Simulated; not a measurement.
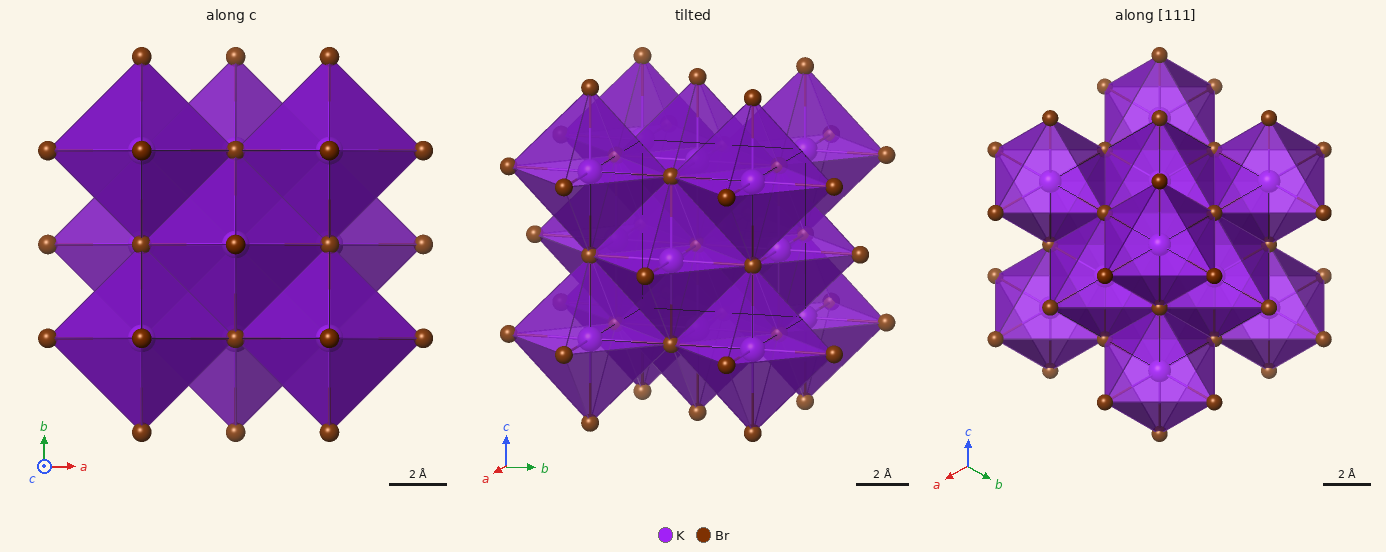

We look at a polyhedral model of the crystal along the c axis, slightly off an axis and along [111]. Thin lines show the conventional unit cell, with boundary atoms drawn in all their periodic places. A few atoms beyond the faces are included.

The cell measures a = 6.589 Å, b = 6.589 Å, c = 6.589 Å, α = 90.00°, β = 90.00°, γ = 90.00°.

The composition is KBr.

Identify the Bravais lattice.

Answer. Face-centred cubic.

To which structure type does it belong?

Answer. Rock salt (NaCl type).

What does the coordination shell of Br look like?

Answer. Six K in an octahedral arrangement at about 3.3 Å.

What lies around K?

Answer. Each K has six Br in an octahedral arrangement at about 3.3 Å.

In how many dimensions do the bonds extend?

Answer. The bonds build a three-dimensional framework.

Origin of the cell: a structure listed in the Materials Project. Earlier steps of the study may have refined or changed the cell and positions. An electronic-structure calculation with the program was run on it.

Time and hardware: the r2SCAN single point behind this (2 atoms in its input) needed 2.8 s of wall time on one thread of Arm Neoverse V2, with a peak memory of 0.48 GiB. The host was shared with other jobs. The program was a development build.
